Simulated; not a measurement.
# AlP: geometry relaxation

- system: AlP (I-4m2, 4 atoms in the cell)
- method: DFT PBE, scalar-relativistic, plane waves, PAW, no spin polarisation

The structure derives from a Materials Project entry. It belongs to a series of runs on one base structure; here: biaxial strain in the a-b plane, c and atoms relaxed: +2.0 %. Figures and captions count atoms from 1; the log counts them from 0 in places.

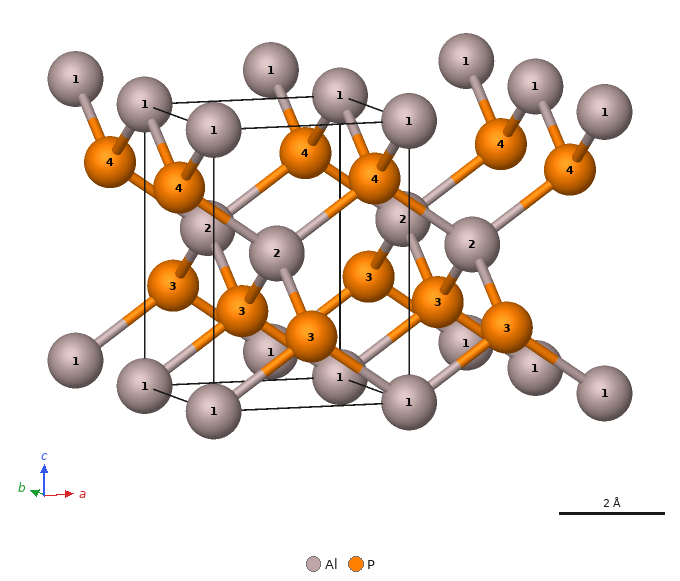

Fig. 1: The starting structure (ball-and-stick view of the cell of the calculation, repeated 2 × 2 × 1, seen slightly off an axis; atoms are numbered from 1 in the order of the input).

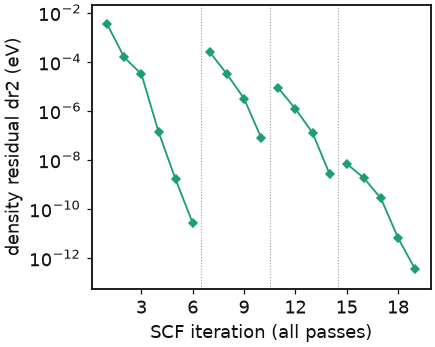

Fig. 2: Convergence of the self-consistent field: density residual dr2 against the SCF iteration. The dotted lines part the SCF passes of the relaxation: geometry steps, rejected trials and re-solves on a re-selected basis. The passes take 6, 4, 4 and 5 iterations.

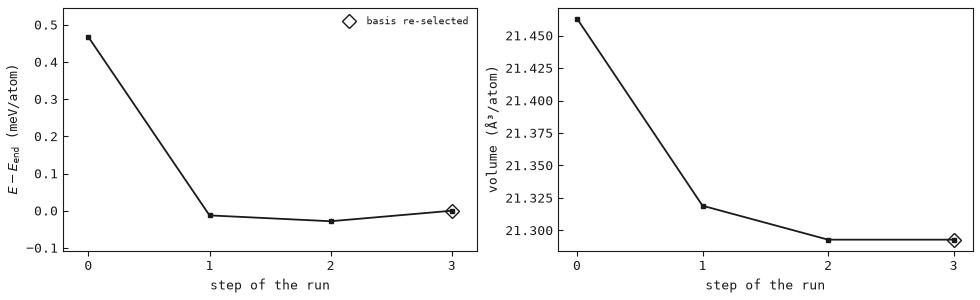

Fig. 3: Progress of the relaxation, step by step (the first geometry is step 0 here and step 1 in the log).

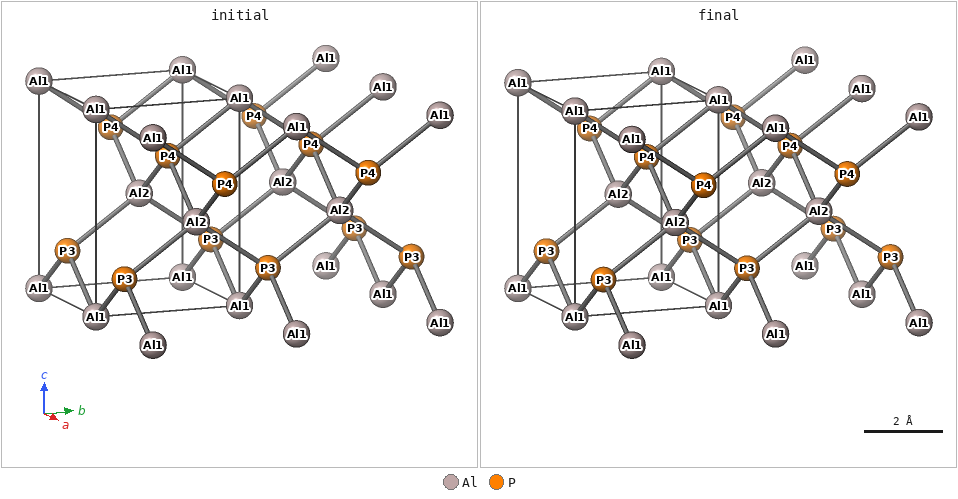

Fig. 4: Before (left) and after (right) the relaxation, at one scale (ball-and-stick view of the cell of the calculation, repeated 2 × 2 × 1, seen slightly off an axis). Over 2 geometry steps the energy falls by 0.5 meV per atom. All forces vanish by symmetry, so only the cell relaxes. The pressure goes from −2.17 to −1.59 GPa. The atoms keep their places relative to the cell (all moves are under 0.005 Å). The drawn cell changes as follows: a = b stay at 3.972 Å, c 5.441 → 5.398 Å (−0.8 %); the volume changes by −0.8 %. Among the contacts that change: Al1–P3 2.407 → 2.401 Å. The space group stays I-4m2 (No. 119). A last SCF at the same geometry on a re-selected plane-wave basis shifts the energy by +0.0 meV per atom. (Atoms are counted from 1 in the order of the input.)

The input and output of the run follow.

Input file:
```yaml
crystal:
  lattice:
    - [2.8087433393, 2.8087433393, 0.0]
    - [-2.8087433393, 2.8087433393, 0.0]
    - [0.0, 0.0, 5.4412518023]
  atoms:
    - { symbol: Al, position: [0.0, 0.0, 0.0] }
    - { symbol: Al, position: [0.5, 0.5, 0.5] }
    - { symbol: P, position: [0.5, 0.0, 0.25] }
    - { symbol: P, position: [0.0, 0.5, 0.75] }
basis:
  ecutwfc: 420
kpoints:
  mp_grid: { grid: [8, 8, 6] }
hamiltonian:
  xc: pbe
scf:
  occupations: { method: gaussian, width: 0.02 }
output:
  forces: true
  stress: true
  eigenvalues: true
relax:
  adjacent_minimum: "off"
  f_tol: 0.008
  max_steps: 40
  cell: { stress_tol: 0.015, fix: [a, b, gamma] }
```

Launched with:
```bash
dft run input.yaml --threads 1 --pin off --max-ram 2560MiB --backend cpu --events-out ev --progress --plain --runs-dir out
```

Output:
```
Engine: dft, x86_64-unknown-linux-gnu
Pseudopotentials: kind: paw
Pseudopotential: Al, paw, valence charge 3, recommended cutoff 420 eV (normal), Al.paw
Pseudopotential: P, paw, valence charge 5, recommended cutoff 420 eV (normal), P.paw
Functional definition: PBE
  parameter kappa = 0.804
  parameter beta = 0.06672455060314922
  exchange = pbe_x(kappa = kappa, mu = beta*pi^2/3)
  correlation = pbe_c(beta = beta)
Crystal: 4 atoms, lattice volume = 85.852 Å³
Basis set: ecut = 420 eV, 1651 PW (Γ), exchange–correlation on 54×54×80 points (8 copies of the dense FFT grid, shifted against one another)
Bands: 12, of which v1, the nominal top of the filled ones, is band 8 counted from 1 (7 counted from 0)
Symmetry: 16 space group operations
Space group: I-4m2 (ITA 119), of the structure as read, at distance tolerance 4.4e-5 Å
k-points: 60 of 384 (time reversal used)
Non-local potential: Al, projectors of the file, l = 0: 2, l = 1: 2, l = 2: 1
Non-local potential: P, projectors of the file, l = 0: 2, l = 1: 2, l = 2: 2
PAW form: soft (Blöchl's): semilocal exchange-correlation on the pseudo side does not see the compensation charge
PAW one-centre angular grid: Al, 110 points (default); XC on 64 Gauss nodes
PAW one-centre angular grid: P, 110 points (default); XC on 64 Gauss nodes
Initial density: superposition of atomic densities (neutral atoms: chi_scale 0, normalization atom), corrected by the library's trained network
Initial wavefunctions: pseudopotential atomic-orbital guess
Functional: x = pbe(κ = 0.804, μ = 0.2195149727645171), c = pbe(β = 0.06672455060314922)
SCF iter   1: F=—  HF=-2588.861651 eV  |F-HF|=—  |Δ(HF+E_count)|=         —  Δρ=1.48e-3  dr2=3.41e-3  ethr=1.77e-3  ⟨swp⟩=8.1  Hψ=5989  notcnv=0
preconditioner: auto → none  [insulator: Δε(μ)=1.468 eV  Ē_g=8.292 eV  σ=0.020 eV  W_gap=1.00  n_scr=14 (ndim 8)  ℏωp=16.0 eV  f_vac=0.000  D(μ)=0.00/eV (n_scr^D=0)  ε∞_Penn≈4.7]
SCF iter   2: F=—  HF=-2588.860751 eV  |F-HF|=—  |Δ(HF+E_count)|=   9.00e-4  Δρ=4.62e-4  dr2=1.52e-4  ethr=2.13e-5  ⟨swp⟩=3.0  Hψ=2055  notcnv=0
SCF iter   3: F=—  HF=-2588.860833 eV  |F-HF|=—  |Δ(HF+E_count)|=   8.19e-5  Δρ=2.07e-4  dr2=3.20e-5  ethr=9.50e-7  ⟨swp⟩=2.4  Hψ=1160  notcnv=0
SCF iter   4: F=—  HF=-2588.860862 eV  |F-HF|=—  |Δ(HF+E_count)|=   2.95e-5  Δρ=1.68e-5  dr2=1.42e-7  ethr=2.00e-7  ⟨swp⟩=2.8  Hψ=1275  notcnv=0
iter 5 did not close the SCF: its close was put off for the readings that it lacked (scf_convergence_deferred on its scf_iter line)
SCF iter   5: F=-2588.860862 eV  HF=-2588.860862 eV  |F-HF|=2.39e-9  |Δ(HF+E_count)|=   3.04e-7  Δρ=1.61e-6  dr2=1.61e-9  ethr=8.89e-10  ⟨swp⟩=2.1  Hψ=1193  notcnv=0
SCF iter   6: F=-2588.860862 eV  HF=-2588.860862 eV  |F-HF|=5.46e-12  |Δ(HF+E_count)|=   2.82e-9  Δρ=1.76e-7  dr2=2.67e-11  ethr=1.01e-11  ⟨swp⟩=3.0  Hψ=3443  notcnv=0
SCF 1 converged in 6 iterations: F = -2588.860862 eV  dr2 = 2.67e-11
  greatest PAW one-centre occupation: 0.779 electrons in one spin orbital (limit 2), on the P atom at site 3 (counted from 0), in its partial waves of l = 0
relax step   1: F+E_penalty+E_count = -2588.86086248 eV  Δ(F+E_penalty+E_count) = +0.000e0 eV  max|allowed force component| = 6.939e-18 eV/Å  Δτ_max = 0.0000 Å  P = -2.166 GPa  Ω = 85.852 Å³  fix = [a, b, gamma]  reactions: a -2.812, b -2.812 GPa  (6 SCF iters, dr2 threshold 1.00e-7 eV, accepted)
Crystal: 4 atoms, lattice volume = 85.276 Å³
Initial density: handed on by an earlier stage of this run
Initial wavefunctions: those handed on with the density
iter 1 solved again at ethr=1.43e-6 eV; its pass at ethr=3.10e-3 eV (dr2=2.28e-4 eV) is discarded
SCF iter   1: F=—  HF=-2588.862828 eV  |F-HF|=—  |Δ(HF+E_count)|=         —  Δρ=4.53e-4  dr2=2.49e-4  ethr=1.43e-6  ⟨swp⟩=3.1  Hψ=5976  notcnv=0
preconditioner: auto → none  [insulator: Δε(μ)=1.441 eV  Ē_g=8.328 eV  σ=0.020 eV  W_gap=1.00  n_scr=14 (ndim 8)  ℏωp=16.1 eV  f_vac=0.000  D(μ)=0.00/eV (n_scr^D=0)  ε∞_Penn≈4.7]
SCF iter   2: F=—  HF=-2588.862777 eV  |F-HF|=—  |Δ(HF+E_count)|=   5.03e-5  Δρ=1.95e-4  dr2=3.17e-5  ethr=1.43e-6  ⟨swp⟩=2.6  Hψ=1214  notcnv=0
SCF iter   3: F=—  HF=-2588.862780 eV  |F-HF|=—  |Δ(HF+E_count)|=   2.86e-6  Δρ=5.71e-5  dr2=3.19e-6  ethr=1.98e-7  ⟨swp⟩=2.1  Hψ=1168  notcnv=0
SCF iter   4: F=-2588.862781 eV  HF=-2588.862781 eV  |F-HF|=5.53e-8  |Δ(HF+E_count)|=   4.52e-7  Δρ=1.24e-5  dr2=8.05e-8  ethr=2.50e-9  ⟨swp⟩=7.0  Hψ=4015  notcnv=0
SCF 2 converged in 4 iterations: F = -2588.862781 eV  dr2 = 8.05e-8
  greatest PAW one-centre occupation: 0.780 electrons in one spin orbital (limit 2), on the P atom at site 3 (counted from 0), in its partial waves of l = 0
relax step   2: F+E_penalty+E_count = -2588.86278085 eV  Δ(F+E_penalty+E_count) = -1.918e-3 eV  max|allowed force component| = 2.429e-17 eV/Å  Δτ_max = 0.0000 Å  P = -1.677 GPa  Ω = 85.276 Å³  energy of the carried Pulay correction = +1.024e-4 eV  fix = [a, b, gamma]  reactions: a -2.448, b -2.448 GPa  (4 SCF iters, dr2 threshold 4.00e-7 eV, accepted)
Crystal: 4 atoms, lattice volume = 85.171 Å³
iter 1 solved again at ethr=4.97e-8 eV; its pass at ethr=3.10e-3 eV (dr2=7.95e-6 eV) is discarded
SCF iter   1: F=—  HF=-2588.862853 eV  |F-HF|=—  |Δ(HF+E_count)|=         —  Δρ=8.67e-5  dr2=8.51e-6  ethr=4.97e-8  ⟨swp⟩=3.1  Hψ=5804  notcnv=0
preconditioner: auto → none  [insulator: Δε(μ)=1.427 eV  Ē_g=8.330 eV  σ=0.020 eV  W_gap=1.00  n_scr=14 (ndim 8)  ℏωp=16.1 eV  f_vac=0.000  D(μ)=0.00/eV (n_scr^D=0)  ε∞_Penn≈4.7]
SCF iter   2: F=—  HF=-2588.862843 eV  |F-HF|=—  |Δ(HF+E_count)|=   9.73e-6  Δρ=3.96e-5  dr2=1.23e-6  ethr=4.97e-8  ⟨swp⟩=2.4  Hψ=1196  notcnv=0
SCF iter   3: F=—  HF=-2588.862844 eV  |F-HF|=—  |Δ(HF+E_count)|=   3.04e-7  Δρ=1.14e-5  dr2=1.29e-7  ethr=7.66e-9  ⟨swp⟩=2.1  Hψ=1183  notcnv=0
SCF iter   4: F=-2588.862844 eV  HF=-2588.862844 eV  |F-HF|=2.31e-9  |Δ(HF+E_count)|=   2.50e-8  Δρ=2.26e-6  dr2=2.67e-9  ethr=2.80e-10  ⟨swp⟩=5.8  Hψ=3442  notcnv=0
SCF 3 converged in 4 iterations: F = -2588.862844 eV  dr2 = 2.67e-9
relax step   3: F+E_penalty+E_count = -2588.86284373 eV  Δ(F+E_penalty+E_count) = -6.288e-5 eV  max|allowed force component| = 1.388e-17 eV/Å  Δτ_max = 0.0000 Å  P = -1.587 GPa  Ω = 85.171 Å³  energy of the carried Pulay correction = +1.211e-4 eV  fix = [a, b, gamma]  reactions: a -2.380, b -2.380 GPa  (4 SCF iters, dr2 threshold 4.49e-8 eV, accepted)
Initial wavefunctions: pseudopotential atomic-orbital guess (no wavefunctions were taken with the density)
iter 1 solved again at ethr=2.68e-8 eV; its pass at ethr=3.10e-3 eV (dr2=4.29e-6 eV) is discarded
SCF iter   1: F=—  HF=-2588.862740 eV  |F-HF|=—  |Δ(HF+E_count)|=         —  Δρ=6.76e-6  dr2=7.02e-9  ethr=2.68e-8  ⟨swp⟩=4.4  Hψ=8659  notcnv=0
preconditioner: auto → none  [insulator: Δε(μ)=1.426 eV  Ē_g=8.330 eV  σ=0.020 eV  W_gap=1.00  n_scr=14 (ndim 8)  ℏωp=16.1 eV  f_vac=0.000  D(μ)=0.00/eV (n_scr^D=0)  ε∞_Penn≈4.7]
SCF iter   2: F=—  HF=-2588.862731 eV  |F-HF|=—  |Δ(HF+E_count)|=   8.61e-6  Δρ=3.50e-6  dr2=1.86e-9  ethr=4.39e-11  ⟨swp⟩=2.9  Hψ=1393  notcnv=0
SCF iter   3: F=—  HF=-2588.862731 eV  |F-HF|=—  |Δ(HF+E_count)|=   2.18e-8  Δρ=9.81e-7  dr2=2.72e-10  ethr=1.16e-11  ⟨swp⟩=2.0  Hψ=1204  notcnv=0
SCF iter   4: F=—  HF=-2588.862731 eV  |F-HF|=—  |Δ(HF+E_count)|=   1.77e-9  Δρ=1.36e-7  dr2=6.67e-12  ethr=1.70e-12  ⟨swp⟩=2.0  Hψ=1212  notcnv=0
SCF iter   5: F=-2588.862731 eV  HF=-2588.862731 eV  |F-HF|=1.36e-12  |Δ(HF+E_count)|=  3.18e-11  Δρ=2.34e-8  dr2=3.52e-13  ethr=1.00e-12  ⟨swp⟩=6.7  Hψ=3879  notcnv=0
SCF 4 converged in 5 iterations: F = -2588.862731 eV  dr2 = 3.52e-13
relax step   4: F+E_penalty+E_count = -2588.86273140 eV  Δ(F+E_penalty+E_count) = +1.123e-4 eV  max|allowed force component| = 2.082e-17 eV/Å  Δτ_max = 0.0000 Å  P = -1.589 GPa  Ω = 85.171 Å³  fix = [a, b, gamma]  reactions: a -2.381, b -2.381 GPa  stress off target by 5.64e-3 GPa on what of the cell is left free  SCF on the basis re-selected at this cell (its energy is not comparable with the rows above)  (5 SCF iters)
basis re-selected at this cell: Δ(F+E_penalty+E_count) = +1.123e-4 eV, ΔP = -0.002 GPa vs the last step (what re-selecting the basis moved, of the pressure what is left beyond the Pulay correction that the steps carried, after the strain that the cell walked since its last selection, with what the two solves' SCF thresholds leave and, on support functions, any second-order correction that the steps lacked; it is no measure of the basis error at this ecutwfc). This SCF's stress stands 5.64e-3 GPa from its target on what of the cell is left free (relax.cell.stress_tol is 1.50e-2 GPa) and its largest allowed force component is 2.08e-17 eV/Å (relax.f_tol is 8.00e-3 eV/Å): within both
SCF converged after 5 iterations
Free energy (F): -2588.862731 eV
Harris-Foulkes:  -2588.862731 eV  (|F-HF|=1.36e-12)
Internal energy: -2588.862731 eV  (E = F + TS)
E sigma→0 (E₀):  -2588.862731 eV
Fermi energy:    5.447583 eV
--- Per-component energies (eV) ---
  E_band       = 4.568154
  E_kinetic    = 184.968696
  E_local      = -170.889766  (includes V_loc(G=0)·N_el)
  E_nonlocal   = 88.515188
  E_hartree    = 51.576698
  E_xc         = -201.975589
  E_vxc        = -178.692977  (∫ρ·V_xc dr)
  E_paw        = -2073.530599  (= ΣΔE_a)
  E_vpaw       = -22.486382  (= ΣTr[D̂ρ^β])
  E_aug_tail   = 0.000002  (compensation charges beyond the density's cutoff)
  E_ewald      = -467.527361
  E_smearing   = -0.000000  (= −TS)
  E_closure    = 0.000000  (closes the sum)
  Σ components = -2588.862731   (vs F -2588.862731, Δ=0.00e0)
--- Forces (eV/Å), atoms counted from 1 ---
  atom   1  Al    -0.00000000     0.00000000    -0.00000000
  atom   2  Al    -0.00000000     0.00000000    -0.00000000
  atom   3  P      0.00000000     0.00000000     0.00000000
  atom   4  P      0.00000000     0.00000000     0.00000000
  max |Σ_I F_I| component: 6.94e-17 eV/Å
--- Stress (GPa, compression-positive) ---
       -2.380978      -0.000000       0.000000
       -0.000000      -2.380978      -0.000000
        0.000000      -0.000000      -0.005636
  P = ⅓ Tr σ = -1.5892 GPa (-15.892 kbar)
--- Band table (eV; the first three rows and the last of 60) ---
  k-point 0: bands = ["-6.6269", "-4.3529", "-0.3586", "2.4385", "2.4385", "4.5613", "4.5613", "4.7347", "6.1605", "6.8606", "7.5282", "9.0883"]
  k-point 1: bands = ["-6.5245", "-4.6094", "-0.0110", "2.5355", "2.5355", "4.1257", "4.3300", "4.3300", "6.3197", "7.0701", "8.1605", "8.7754"]
  k-point 2: bands = ["-6.2246", "-5.1686", "0.8227", "2.8197", "2.8197", "3.0136", "3.8140", "3.8140", "6.7424", "7.7115", "8.0688", "9.0456"]
  k-point 59: bands = ["-4.4330", "-4.4330", "-0.2310", "-0.2310", "1.6087", "1.6087", "1.9533", "1.9533", "9.1813", "9.1813", "10.5913", "10.5913"]
--- Relaxed structure (3 steps of the walk, 3 accepted, 1 SCFs on fresh bases) ---
  F+E_penalty+E_count = -2588.86273140 eV   max|allowed force component| = 2.082e-17 eV/Å   (the final SCF, on the basis selected at the relaxed cell)
  cell:  # Å, volume = 85.1713 Å³
    - [2.8087433393, 2.8087433393, 1.0422866054536118e-33]
    - [-2.8087433393, 2.8087433393, 7.970426982880562e-34]
    - [2.3754998066150183e-34, 1.7816248549612638e-33, 5.398076958873883]
  atoms:
    - { symbol: Al, position: [3.923973714186555e-35, -3.0668600018727684e-35, 1.0295115178936058e-84] }
    - { symbol: Al, position: [0.5, 0.5, 0.49999999999999994] }
    - { symbol: P, position: [0.5, -6.871733582306326e-35, 0.24999999999999997] }
    - { symbol: P, position: [-2.6958339438278662e-34, 0.5, 0.7499999999999998] }
```

Trajectory as extended XYZ (Å, eV, eV/Å), 4 frames, from step=1 to step=4:
```
4
Lattice="2.8087 2.8087 0.0000 -2.8087 2.8087 0.0000 0.0000 0.0000 5.4413" Properties=species:S:1:pos:R:3:forces:R:3 step=1 energy=-2588.86086 pressure_GPa=-2.17
Al    0.0000    0.0000    0.0000    0.0000   0.0000   0.0000
Al    0.0000    2.8087    2.7206    0.0000   0.0000   0.0000
P     1.4044    1.4044    1.3603    0.0000   0.0000   0.0000
P    -1.4044    1.4044    4.0809    0.0000   0.0000   0.0000
4
Lattice="2.8087 2.8087 0.0000 -2.8087 2.8087 0.0000 0.0000 0.0000 5.4047" Properties=species:S:1:pos:R:3:forces:R:3 step=2 energy=-2588.86278 pressure_GPa=-1.68
Al    0.0000    0.0000    0.0000    0.0000   0.0000   0.0000
Al    0.0000    2.8087    2.7024    0.0000   0.0000   0.0000
P     1.4044    1.4044    1.3512    0.0000   0.0000   0.0000
P    -1.4044    1.4044    4.0535    0.0000   0.0000   0.0000
4
Lattice="2.8087 2.8087 0.0000 -2.8087 2.8087 0.0000 0.0000 0.0000 5.3981" Properties=species:S:1:pos:R:3:forces:R:3 step=3 energy=-2588.86284 pressure_GPa=-1.59
Al    0.0000    0.0000    0.0000    0.0000   0.0000   0.0000
Al    0.0000    2.8087    2.6990    0.0000   0.0000   0.0000
P     1.4044    1.4044    1.3495    0.0000   0.0000   0.0000
P    -1.4044    1.4044    4.0486    0.0000   0.0000   0.0000
4
Lattice="2.8087 2.8087 0.0000 -2.8087 2.8087 0.0000 0.0000 0.0000 5.3981" Properties=species:S:1:pos:R:3:forces:R:3 step=4 energy=-2588.86273 pressure_GPa=-1.59
Al    0.0000    0.0000    0.0000    0.0000   0.0000   0.0000
Al    0.0000    2.8087    2.6990    0.0000   0.0000   0.0000
P     1.4044    1.4044    1.3495    0.0000   0.0000   0.0000
P    -1.4044    1.4044    4.0486    0.0000   0.0000   0.0000
```

Results in brief:

- outcome: converged
- space group (tolerance 0.01 Å): I-4m2 (119)
- electrons treated: 16
- free energy: −2588.8627 eV
- Fermi energy: 5.448 eV
- gap on the k-point mesh: 1.43 eV
- pressure: −1.59 GPa
- final volume: 85.17 Å³
- largest force (length of the vector) at the end: under 0.001 eV/Å
- final cell: a = 3.972 Å, b = 3.972 Å, c = 5.398 Å, α = 90.00°, β = 90.00°, γ = 90.00°
- hardware: 1 thread of Intel Xeon (Emerald Rapids), 32 GiB of memory available, shared host
- wall time: 18 s
- peak memory: 0.45 GiB
